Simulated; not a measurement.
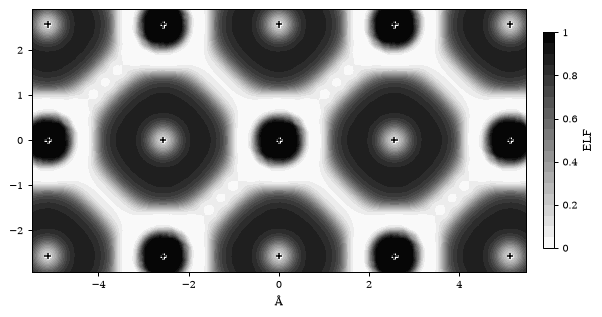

The ELF on a plane through atoms (crosses mark nuclei in the plane).

All numbers below come from DFT PBE, scalar-relativistic, plane waves, PAW.

Candidates:
A. MnHg, a = 3.17 Å, b = 3.17 Å, c = 3.62 Å, α = 90.00°, β = 90.00°, γ = 90.00°. Space group P4/mmm; changed on purpose from its base cell (biaxial strain in the a-b plane, c and atoms relaxed: -4.5 %); spin-polarised.
B. LiCl, a = 5.13 Å, b = 5.13 Å, c = 5.13 Å, α = 90.00°, β = 90.00°, γ = 90.00°. Space group Fm-3m.

**Which system is this?**

Candidate B: LiCl on the (001) plane of the conventional cell, which holds Li and Cl. Li–Cl (2.56 Å): the ELF peaks at about 0.90 in the valence shell of Cl, 0.8 Å from its nucleus, and falls to about 0 next to Li: an ionic contact with no shared pair.

Wall times with 2 atoms in the input: PBE single point, 0.94 s; PBE cell relaxation, 4.7 min. They ran on one thread of Arm Neoverse V2. This isn't a like-for-like benchmark. The hosts were shared, so the times are rough. The program was a development build.
